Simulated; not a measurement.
# Run report: In27P26Se (charge +1), field-gradient calculation (part 2 of 3)

The same run, continued: In27P26Se (defect cell, 54 atoms in the cell, total charge +1); DFT, PBE, plane waves, PAW, spin-polarised; cutoff 420 eV, 2×2×2 k-mesh, Fermi–Dirac smearing of 0.01 eV, collinear spins. The structure derives from an entry of the Crystallography Open Database. Some settings of this run were made unusual or wrong on purpose.

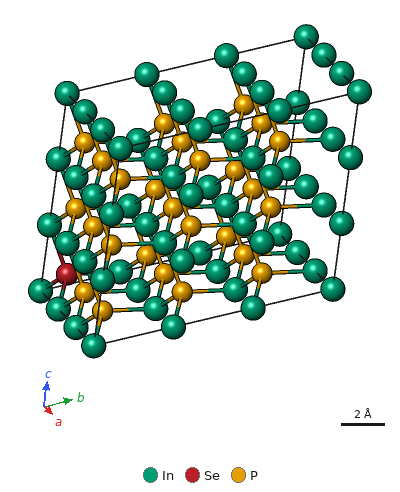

*The input geometry (ball-and-stick view of the cell of the calculation, seen slightly off an axis).*

## Output, continued
```
Free energy (F): -176278.109620 eV
Harris-Foulkes:  -176278.109620 eV  (|F-HF|=9.31e-10)
Internal energy: -176278.109620 eV  (E = F + TS)
E sigma→0 (E₀):  -176278.109620 eV
Fermi energy:    7.352497 eV
--- Per-component energies (eV) ---
  E_band       = -1799.015474
  E_kinetic    = 8513.948699
  E_local      = -41001.016895  (includes V_loc(G=0)·N_el)
  E_nonlocal   = 10207.687965
  E_hartree    = 16517.500153
  E_xc         = -7506.084833
  E_vxc        = -4347.872849  (∫ρ·V_xc dr)
  E_paw        = -128922.572409  (= ΣΔE_a)
  E_vpaw       = -8206.760804  (= ΣTr[D̂ρ^β])
  E_aug_tail   = 0.000232  (compensation charges beyond the density's cutoff)
  E_ewald      = -34087.572533
  E_smearing   = -0.000000  (= −TS)
  E_closure    = 0.000000  (closes the sum)
  E_deformation_potential = 13.128134  (in the stress; not in F)
  Σ components = -176278.109620   (vs F -176278.109620, Δ=0.00e0)
--- Forces (eV/Å), atoms counted from 1 ---
  atom   1  In    -0.97650993    -0.97650993    -0.97650993
  atom   2  In     0.97650993     0.97650993    -0.97650993
  atom   3  In     0.00000000    -0.00000000    -0.20967793
  atom   4  In     0.97650993    -0.97650993     0.97650993
  atom   5  In     0.11904334    -0.02312136    -0.02312136
  atom   6  In     0.02312136    -0.11904334    -0.02312136
  atom   7  In     0.00000000    -0.20967793     0.00000000
  atom   8  In     0.02312136    -0.02312136    -0.11904334
  atom   9  In     0.20967793    -0.00000000    -0.00000000
  atom  10  In    -0.97650993     0.97650993     0.97650993
  atom  11  In    -0.02312136     0.11904334    -0.02312136
  atom  12  In    -0.11904334     0.02312136    -0.02312136
  atom  13  In    -0.02312136    -0.02312136     0.11904334
  atom  14  In     0.00000000    -0.00000000     0.00000000
  atom  15  In     0.02312136     0.02312136     0.11904334
  atom  16  In    -0.11904334    -0.02312136     0.02312136
  atom  17  In     0.02312136     0.11904334     0.02312136
  atom  18  In    -0.01059763     0.01059763     0.01059763
  atom  19  In    -0.20967793    -0.00000000    -0.00000000
  atom  20  In    -0.02312136     0.02312136    -0.11904334
  atom  21  In     0.00000000     0.20967793     0.00000000
  atom  22  In    -0.02312136    -0.11904334     0.02312136
  atom  23  In     0.11904334     0.02312136     0.02312136
  atom  24  In     0.01059763    -0.01059763     0.01059763
  atom  25  In     0.00000000    -0.00000000     0.20967793
  atom  26  In     0.01059763     0.01059763    -0.01059763
  atom  27  In    -0.01059763    -0.01059763    -0.01059763
  atom  28  Se    -0.00000000     0.00000000    -0.00000000
  atom  29  P     -0.11635309    -0.11635309     0.10015132
  atom  30  P      0.11635309     0.11635309     0.10015132
  atom  31  P     -0.11635309     0.10015132    -0.11635309
  atom  32  P     -0.01711766     0.01711766     0.01711766
  atom  33  P     -0.10015132     0.11635309    -0.11635309
  atom  34  P      0.11635309     0.10015132     0.11635309
  atom  35  P     -0.10015132    -0.11635309     0.11635309
  atom  36  P     -0.01079741     0.01079741     0.01079741
  atom  37  P      0.10015132    -0.11635309    -0.11635309
  atom  38  P      0.01711766    -0.01711766     0.01711766
  atom  39  P      0.11635309    -0.10015132    -0.11635309
  atom  40  P      0.01711766     0.01711766    -0.01711766
  atom  41  P     -0.01711766    -0.01711766    -0.01711766
  atom  42  P     -0.00000000     0.00000000    -0.03088794
  atom  43  P      0.11635309    -0.11635309    -0.10015132
  atom  44  P     -0.00000000    -0.03088794    -0.00000000
  atom  45  P      0.03088794     0.00000000    -0.00000000
  atom  46  P      0.10015132     0.11635309     0.11635309
  atom  47  P     -0.11635309    -0.10015132     0.11635309
  atom  48  P      0.01079741    -0.01079741     0.01079741
  atom  49  P     -0.11635309     0.11635309    -0.10015132
  atom  50  P     -0.03088794     0.00000000    -0.00000000
  atom  51  P     -0.00000000     0.03088794    -0.00000000
  atom  52  P      0.01079741     0.01079741    -0.01079741
  atom  53  P     -0.00000000     0.00000000     0.03088794
  atom  54  P     -0.01079741    -0.01079741    -0.01079741
  max |Σ_I F_I| component: 6.87e-16 eV/Å
--- Stress (GPa, compression-positive) ---
        3.855430       0.000000      -0.000000
       -0.000000       3.855430       0.000000
       -0.000000       0.000000       3.855430
  P = ⅓ Tr σ = 3.8554 GPa (38.554 kbar)
--- PAW observables at the nuclei: V_zz in 10²¹ V/m², potentials from the cell's mean, atoms counted from 1 ---
  atom   1  In V_zz =   +10.732284   η = 0.0000   by run symmetry: allowed   C_q = +200.3382 MHz
            electrostatic potential = -7936.197569 V   contact ρ = 1133004.152909 e/Å³   contact ρ_s (e/Å³): all electrons +0.000130, valence +0.000127
  atom   2  In V_zz =   +10.732284   η = 0.0000   by run symmetry: allowed   C_q = +200.3382 MHz
            electrostatic potential = -7936.197569 V   contact ρ = 1133004.152909 e/Å³   contact ρ_s (e/Å³): all electrons +0.000130, valence +0.000127
  atom   3  In V_zz =    -1.198300   η = 0.4373   by run symmetry: allowed   C_q = -22.3685 MHz
            electrostatic potential = -7936.599015 V   contact ρ = 1133000.828113 e/Å³   contact ρ_s (e/Å³): all electrons +0.000038, valence +0.000037
  atom   4  In V_zz =   +10.732284   η = 0.0000   by run symmetry: allowed   C_q = +200.3382 MHz
            electrostatic potential = -7936.197569 V   contact ρ = 1133004.152909 e/Å³   contact ρ_s (e/Å³): all electrons +0.000130, valence +0.000127
  atom   5  In V_zz =    +0.656377   η = 0.9895   by run symmetry: allowed   C_q = +12.2525 MHz
            electrostatic potential = -7936.661582 V   contact ρ = 1133001.061077 e/Å³   contact ρ_s (e/Å³): all electrons +0.000009, valence +0.000009
  atom   6  In V_zz =    +0.656377   η = 0.9895   by run symmetry: allowed   C_q = +12.2525 MHz
            electrostatic potential = -7936.661582 V   contact ρ = 1133001.061077 e/Å³   contact ρ_s (e/Å³): all electrons +0.000009, valence +0.000009
  atom   7  In V_zz =    -1.198300   η = 0.4373   by run symmetry: allowed   C_q = -22.3685 MHz
            electrostatic potential = -7936.599015 V   contact ρ = 1133000.828113 e/Å³   contact ρ_s (e/Å³): all electrons +0.000038, valence +0.000037
  atom   8  In V_zz =    +0.656377   η = 0.9895   by run symmetry: allowed   C_q = +12.2525 MHz
            electrostatic potential = -7936.661582 V   contact ρ = 1133001.061077 e/Å³   contact ρ_s (e/Å³): all electrons +0.000009, valence +0.000009
  atom   9  In V_zz =    -1.198300   η = 0.4373   by run symmetry: allowed   C_q = -22.3685 MHz
            electrostatic potential = -7936.599015 V   contact ρ = 1133000.828113 e/Å³   contact ρ_s (e/Å³): all electrons +0.000038, valence +0.000037
  atom  10  In V_zz =   +10.732284   η = 0.0000   by run symmetry: allowed   C_q = +200.3382 MHz
            electrostatic potential = -7936.197569 V   contact ρ = 1133004.152909 e/Å³   contact ρ_s (e/Å³): all electrons +0.000130, valence +0.000127
  atom  11  In V_zz =    +0.656377   η = 0.9895   by run symmetry: allowed   C_q = +12.2525 MHz
            electrostatic potential = -7936.661582 V   contact ρ = 1133001.061077 e/Å³   contact ρ_s (e/Å³): all electrons +0.000009, valence +0.000009
  atom  12  In V_zz =    +0.656377   η = 0.9895   by run symmetry: allowed   C_q = +12.2525 MHz
            electrostatic potential = -7936.661582 V   contact ρ = 1133001.061077 e/Å³   contact ρ_s (e/Å³): all electrons +0.000009, valence +0.000009
  atom  13  In V_zz =    +0.656377   η = 0.9895   by run symmetry: allowed   C_q = +12.2525 MHz
            electrostatic potential = -7936.661582 V   contact ρ = 1133001.061077 e/Å³   contact ρ_s (e/Å³): all electrons +0.000009, valence +0.000009
  atom  14  In V_zz =    -0.000000   η = 0.0000   by run symmetry: forbidden   C_q = -0.0000 MHz
            electrostatic potential = -7936.722315 V   contact ρ = 1133001.065266 e/Å³   contact ρ_s (e/Å³): all electrons -0.000009, valence -0.000008
  atom  15  In V_zz =    +0.656377   η = 0.9895   by run symmetry: allowed   C_q = +12.2525 MHz
            electrostatic potential = -7936.661582 V   contact ρ = 1133001.061077 e/Å³   contact ρ_s (e/Å³): all electrons +0.000009, valence +0.000009
  atom  16  In V_zz =    +0.656377   η = 0.9895   by run symmetry: allowed   C_q = +12.2525 MHz
            electrostatic potential = -7936.661582 V   contact ρ = 1133001.061077 e/Å³   contact ρ_s (e/Å³): all electrons +0.000009, valence +0.000009
  atom  17  In V_zz =    +0.656377   η = 0.9895   by run symmetry: allowed   C_q = +12.2525 MHz
            electrostatic potential = -7936.661582 V   contact ρ = 1133001.061077 e/Å³   contact ρ_s (e/Å³): all electrons +0.000009, valence +0.000009
  atom  18  In V_zz =    +0.128926   η = 0.0000   by run symmetry: allowed   C_q = +2.4067 MHz
            electrostatic potential = -7936.731142 V   contact ρ = 1133000.928854 e/Å³   contact ρ_s (e/Å³): all electrons -0.000021, valence -0.000022
  atom  19  In V_zz =    -1.198300   η = 0.4373   by run symmetry: allowed   C_q = -22.3685 MHz
            electrostatic potential = -7936.599015 V   contact ρ = 1133000.828113 e/Å³   contact ρ_s (e/Å³): all electrons +0.000038, valence +0.000037
  atom  20  In V_zz =    +0.656377   η = 0.9895   by run symmetry: allowed   C_q = +12.2525 MHz
            electrostatic potential = -7936.661582 V   contact ρ = 1133001.061077 e/Å³   contact ρ_s (e/Å³): all electrons +0.000009, valence +0.000009
  atom  21  In V_zz =    -1.198300   η = 0.4373   by run symmetry: allowed   C_q = -22.3685 MHz
            electrostatic potential = -7936.599015 V   contact ρ = 1133000.828113 e/Å³   contact ρ_s (e/Å³): all electrons +0.000038, valence +0.000037
  atom  22  In V_zz =    +0.656377   η = 0.9895   by run symmetry: allowed   C_q = +12.2525 MHz
            electrostatic potential = -7936.661582 V   contact ρ = 1133001.061077 e/Å³   contact ρ_s (e/Å³): all electrons +0.000009, valence +0.000009
  atom  23  In V_zz =    +0.656377   η = 0.9895   by run symmetry: allowed   C_q = +12.2525 MHz
            electrostatic potential = -7936.661582 V   contact ρ = 1133001.061077 e/Å³   contact ρ_s (e/Å³): all electrons +0.000009, valence +0.000009
  atom  24  In V_zz =    +0.128926   η = 0.0000   by run symmetry: allowed   C_q = +2.4067 MHz
            electrostatic potential = -7936.731142 V   contact ρ = 1133000.928854 e/Å³   contact ρ_s (e/Å³): all electrons -0.000021, valence -0.000022
  atom  25  In V_zz =    -1.198300   η = 0.4373   by run symmetry: allowed   C_q = -22.3685 MHz
            electrostatic potential = -7936.599015 V   contact ρ = 1133000.828113 e/Å³   contact ρ_s (e/Å³): all electrons +0.000038, valence +0.000037
  atom  26  In V_zz =    +0.128926   η = 0.0000   by run symmetry: allowed   C_q = +2.4067 MHz
            electrostatic potential = -7936.731142 V   contact ρ = 1133000.928854 e/Å³   contact ρ_s (e/Å³): all electrons -0.000021, valence -0.000022
  atom  27  In V_zz =    +0.128926   η = 0.0000   by run symmetry: allowed   C_q = +2.4067 MHz
            electrostatic potential = -7936.731142 V   contact ρ = 1133000.928854 e/Å³   contact ρ_s (e/Å³): all electrons -0.000021, valence -0.000022
  atom  28  Se V_zz =    -0.000000   η = 0.0000   by run symmetry: forbidden
            electrostatic potential = -4709.079786 V   contact ρ = 262876.543157 e/Å³   contact ρ_s (e/Å³): all electrons -0.000061, valence -0.000054
  atom  29  P  V_zz =    +1.348047   η = 0.1691   by run symmetry: allowed
            electrostatic potential = -1495.264395 V   contact ρ = 16020.248401 e/Å³   contact ρ_s (e/Å³): all electrons -0.000013, valence -0.000012
  atom  30  P  V_zz =    +1.348047   η = 0.1691   by run symmetry: allowed
            electrostatic potential = -1495.264395 V   contact ρ = 16020.248401 e/Å³   contact ρ_s (e/Å³): all electrons -0.000013, valence -0.000012
  atom  31  P  V_zz =    +1.348047   η = 0.1691   by run symmetry: allowed
            electrostatic potential = -1495.264395 V   contact ρ = 16020.248401 e/Å³   contact ρ_s (e/Å³): all electrons -0.000013, valence -0.000012
  atom  32  P  V_zz =    -0.278216   η = 0.0000   by run symmetry: allowed
            electrostatic potential = -1495.399944 V   contact ρ = 16020.172244 e/Å³   contact ρ_s (e/Å³): all electrons -0.000006, valence -0.000006
  atom  33  P  V_zz =    +1.348047   η = 0.1691   by run symmetry: allowed
            electrostatic potential = -1495.264395 V   contact ρ = 16020.248401 e/Å³   contact ρ_s (e/Å³): all electrons -0.000013, valence -0.000012
  atom  34  P  V_zz =    +1.348047   η = 0.1691   by run symmetry: allowed
            electrostatic potential = -1495.264395 V   contact ρ = 16020.248401 e/Å³   contact ρ_s (e/Å³): all electrons -0.000013, valence -0.000012
  atom  35  P  V_zz =    +1.348047   η = 0.1691   by run symmetry: allowed
            electrostatic potential = -1495.264395 V   contact ρ = 16020.248401 e/Å³   contact ρ_s (e/Å³): all electrons -0.000013, valence -0.000012
  atom  36  P  V_zz =    -0.325871   η = 0.0000   by run symmetry: allowed
            electrostatic potential = -1495.402473 V   contact ρ = 16020.189655 e/Å³   contact ρ_s (e/Å³): all electrons -0.000003, valence -0.000003
  atom  37  P  V_zz =    +1.348047   η = 0.1691   by run symmetry: allowed
            electrostatic potential = -1495.264395 V   contact ρ = 16020.248401 e/Å³   contact ρ_s (e/Å³): all electrons -0.000013, valence -0.000012
  atom  38  P  V_zz =    -0.278216   η = 0.0000   by run symmetry: allowed
            electrostatic potential = -1495.399944 V   contact ρ = 16020.172244 e/Å³   contact ρ_s (e/Å³): all electrons -0.000006, valence -0.000006
  atom  39  P  V_zz =    +1.348047   η = 0.1691   by run symmetry: allowed
            electrostatic potential = -1495.264395 V   contact ρ = 16020.248401 e/Å³   contact ρ_s (e/Å³): all electrons -0.000013, valence -0.000012
  atom  40  P  V_zz =    -0.278216   η = 0.0000   by run symmetry: allowed
            electrostatic potential = -1495.399944 V   contact ρ = 16020.172244 e/Å³   contact ρ_s (e/Å³): all electrons -0.000006, valence -0.000006
  atom  41  P  V_zz =    -0.278216   η = 0.0000   by run symmetry: allowed
            electrostatic potential = -1495.399944 V   contact ρ = 16020.172244 e/Å³   contact ρ_s (e/Å³): all electrons -0.000006, valence -0.000006
  atom  42  P  V_zz =    -0.132368   η = 0.4213   by run symmetry: allowed
            electrostatic potential = -1495.441549 V   contact ρ = 16020.183784 e/Å³   contact ρ_s (e/Å³): all electrons -0.000004, valence -0.000004
  atom  43  P  V_zz =    +1.348047   η = 0.1691   by run symmetry: allowed
            electrostatic potential = -1495.264395 V   contact ρ = 16020.248401 e/Å³   contact ρ_s (e/Å³): all electrons -0.000013, valence -0.000012
  atom  44  P  V_zz =    -0.132368   η = 0.4213   by run symmetry: allowed
            electrostatic potential = -1495.441549 V   contact ρ = 16020.183784 e/Å³   contact ρ_s (e/Å³): all electrons -0.000004, valence -0.000004
  atom  45  P  V_zz =    -0.132368   η = 0.4213   by run symmetry: allowed
            electrostatic potential = -1495.441549 V   contact ρ = 16020.183784 e/Å³   contact ρ_s (e/Å³): all electrons -0.000004, valence -0.000004
  atom  46  P  V_zz =    +1.348047   η = 0.1691   by run symmetry: allowed
            electrostatic potential = -1495.264395 V   contact ρ = 16020.248401 e/Å³   contact ρ_s (e/Å³): all electrons -0.000013, valence -0.000012
  atom  47  P  V_zz =    +1.348047   η = 0.1691   by run symmetry: allowed
            electrostatic potential = -1495.264395 V   contact ρ = 16020.248401 e/Å³   contact ρ_s (e/Å³): all electrons -0.000013, valence -0.000012
  atom  48  P  V_zz =    -0.325871   η = 0.0000   by run symmetry: allowed
            electrostatic potential = -1495.402473 V   contact ρ = 16020.189655 e/Å³   contact ρ_s (e/Å³): all electrons -0.000003, valence -0.000003
  atom  49  P  V_zz =    +1.348047   η = 0.1691   by run symmetry: allowed
            electrostatic potential = -1495.264395 V   contact ρ = 16020.248401 e/Å³   contact ρ_s (e/Å³): all electrons -0.000013, valence -0.000012
  atom  50  P  V_zz =    -0.132368   η = 0.4213   by run symmetry: allowed
            electrostatic potential = -1495.441549 V   contact ρ = 16020.183784 e/Å³   contact ρ_s (e/Å³): all electrons -0.000004, valence -0.000004
  atom  51  P  V_zz =    -0.132368   η = 0.4213   by run symmetry: allowed
            electrostatic potential = -1495.441549 V   contact ρ = 16020.183784 e/Å³   contact ρ_s (e/Å³): all electrons -0.000004, valence -0.000004
  atom  52  P  V_zz =    -0.325871   η = 0.0000   by run symmetry: allowed
            electrostatic potential = -1495.402473 V   contact ρ = 16020.189655 e/Å³   contact ρ_s (e/Å³): all electrons -0.000003, valence -0.000003
  atom  53  P  V_zz =    -0.132368   η = 0.4213   by run symmetry: allowed
            electrostatic potential = -1495.441549 V   contact ρ = 16020.183784 e/Å³   contact ρ_s (e/Å³): all electrons -0.000004, valence -0.000004
  atom  54  P  V_zz =    -0.325871   η = 0.0000   by run symmetry: allowed
            electrostatic potential = -1495.402473 V   contact ρ = 16020.189655 e/Å³   contact ρ_s (e/Å³): all electrons -0.000003, valence -0.000003
--- Band table (eV; the first three rows and the last of 6) ---
```

Timing: of two timed runs behind this (inputs of 54 atoms), the shorter took 28 s of wall time and the longer 68 s, on 4 threads of AMD EPYC 9R14 (Zen 4). Launch command: `dft run input.yaml --threads 4 --pin off --max-ram 8192MiB --backend cpu --events-out ev --progress --plain --runs-dir out`. The hosts were shared, so the times are rough. The program was a development build.
